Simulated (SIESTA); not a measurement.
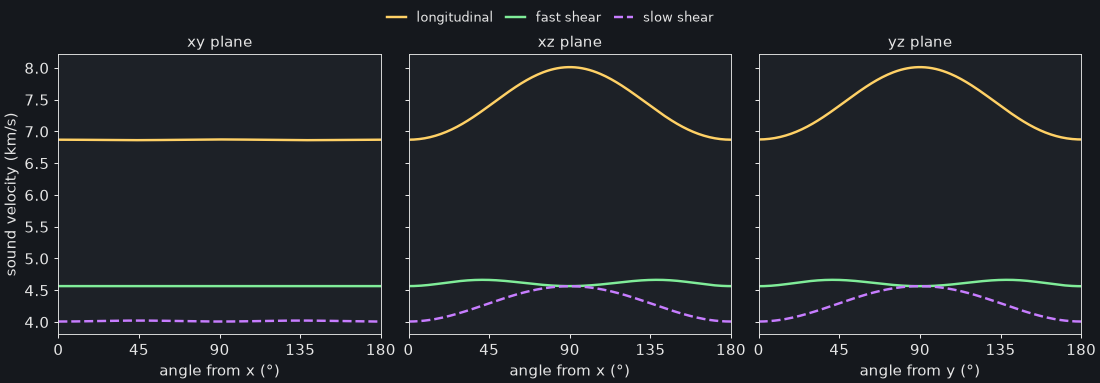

Plotted: sound velocities against the direction of travel in the xy, xz and yz planes, from the elastic constants and the density for WC, space group P-6m2 (No. 187).

The given structure:
```xyz
2
Lattice="2.9154 0.0000 0.0000 -1.4577 2.5248 0.0000 0.0000 0.0000 2.8384" Properties=species:S:1:pos:R:3 pbc="T T T"
W     0.0000    0.0000    0.0000
C     1.4577    0.8416    1.4192
```

Computed with SIESTA 5.4.2: DFT in numerical atomic orbitals with pseudopotentials, no spin polarisation; elastic constants in Voigt order on the axes of the given cell. Level: PBEsol.

```tsv
setting	value
k mesh	8×8×7
occupations	Fermi–Dirac
smearing width	0.05 eV
potentials	PseudoDojo 0.4 standard, converted to PSML, two zetas on semicore shells
program settings	basis DZP, mesh cutoff 800 Ry
```

How fast does sound travel along the Cartesian axes?

Answer. Along x the longitudinal wave runs at 6.87 km/s and the transverse ones at 4.57 and 4.01 km/s; along y the longitudinal wave runs at 6.87 km/s and the transverse ones at 4.56 and 4.01 km/s; along z the longitudinal wave runs at 8.01 km/s and the transverse ones at 4.57 and 4.56 km/s; along x + y they run at 6.86, 4.56 and 4.02 km/s (density 15.6 g/cm³).

Caveats: mulliken charges of long orbitals; short basis over semicore shells.

The PBEsol elastic-constant run behind this (2 atoms in its input) took 15 min on one thread of Intel Xeon 6975P-C (Granite Rapids). The host was shared with other jobs.
